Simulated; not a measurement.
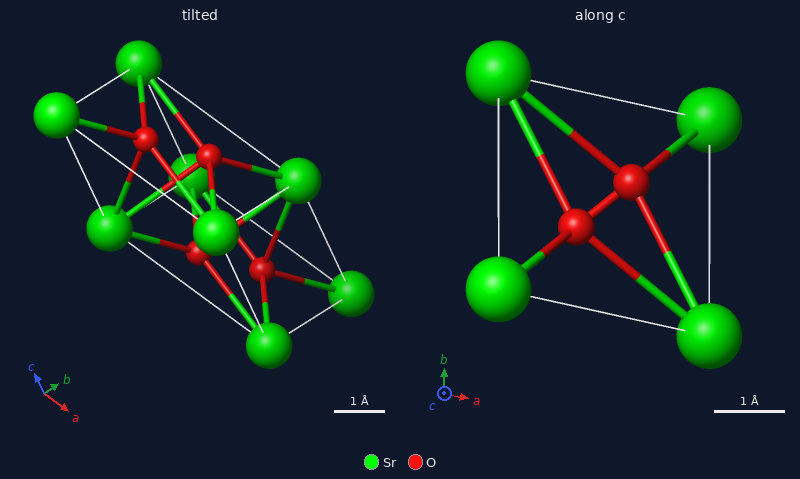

Shown here is a ball-and-stick view of the crystal, taken slightly off an axis and along the c axis. Atoms at the boundary of the simulation cell (the box) are drawn once for each face, edge or corner they touch.

Full input:
```yaml
crystal:
  lattice:
    - [-1.70881025, 1.70881025, 3.25112525]
    - [1.70881025, -1.70881025, 3.25112525]
    - [1.70881025, 1.70881025, -3.25112525]
  atoms:
    - { symbol: Sr, position: [0.0, 0.0, 0.0] }
    - { symbol: O, position: [0.3689524075, 0.3689524075, 0.0] }
    - { symbol: O, position: [0.6310475925, 0.6310475925, 0.0] }
basis:
  ecutwfc: 420
kpoints:
  mp_grid: { grid: [12, 12, 12] }
hamiltonian:
  xc: pbe
scf:
  occupations: { method: gaussian, width: 0.02 }
output:
  forces: true
  stress: true
  eigenvalues: true
```
Run as:
```sh
dft run input.yaml --threads 1 --pin off --max-ram 1331MiB --backend cpu --events-out ev --progress --plain --runs-dir out
```

All computed values are from DFT PBE, scalar-relativistic, plane waves, PAW. Settings: 420 eV cutoff, k-grid 12×12×12, Gaussian smearing of 0.02 eV, no spin polarisation.

Question: How large a gap does the method give, if there is one?

Answer: A semiconductor at this level, with a gap of 1.33 eV on the k-mesh (the true edges may lie between mesh points, so the gap can be somewhat smaller).

Question: State the hydrostatic pressure.

Answer: The computed pressure is 8.7 GPa (compressed: it would expand). The stress isn't hydrostatic: its largest component is 14.5 GPa in size.

The cell started as a structure as deposited in the Crystallography Open Database. The cell was then strained or its atoms displaced on purpose. The program was used for an electronic-structure calculation on it.

At this level of theory the cell isn't at rest (compressed, at 9 GPa and forces up to 3.6 eV/Å), so its distances can differ from those at equilibrium, the more so the softer the solid.

Timing: the PBE single point behind this (3 atoms in its input) needed 2.2 s of wall time on one thread (processor not recorded). The program was a development build.
